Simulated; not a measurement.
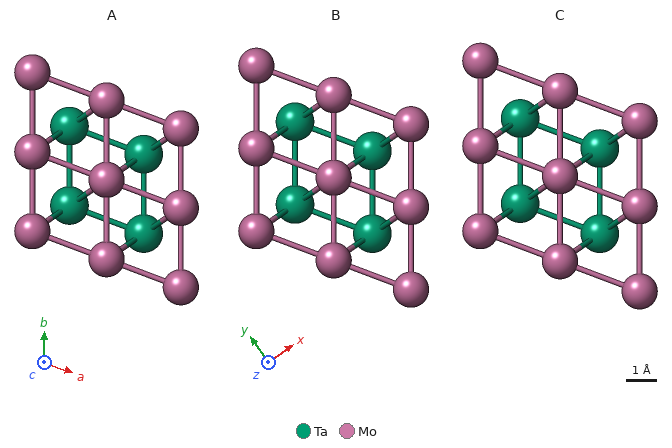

Frames of a one-coordinate scan of a crystal of TaMo (Cmmm). x, y and z are the Cartesian axes of the input. Style: ball-and-stick. Shown: the cell of the calculation, repeated 2 × 2 × 2 with one cell outlined, along the c axis.

The calculation used DFT r2SCAN, scalar-relativistic, plane waves, PAW. (plane-wave cutoff 500 eV; k-point mesh 18 × 18 × 12; occupations gaussian; smearing width 0.15 eV; no spin polarisation). Energies (free energies at the smearing named) are counted from the cell as listed in its source, which wasn't relaxed.

### Which coordinate changes from frame to frame?

The cell is strained equally along x and y, with the atoms kept at their fractional coordinates. In the frames the strain is −0.04 (A), 0.00 (B), 0.03 (C). Their energies are 91.8 meV/atom, 0.0 meV/atom, 45.0 meV/atom.

Time and hardware: 5 of the runs behind this (r2SCAN single point; inputs of 2 atoms) needed 18 to 28 s of wall time each (median 21 s), on one thread (processor not recorded). The program was a development build.
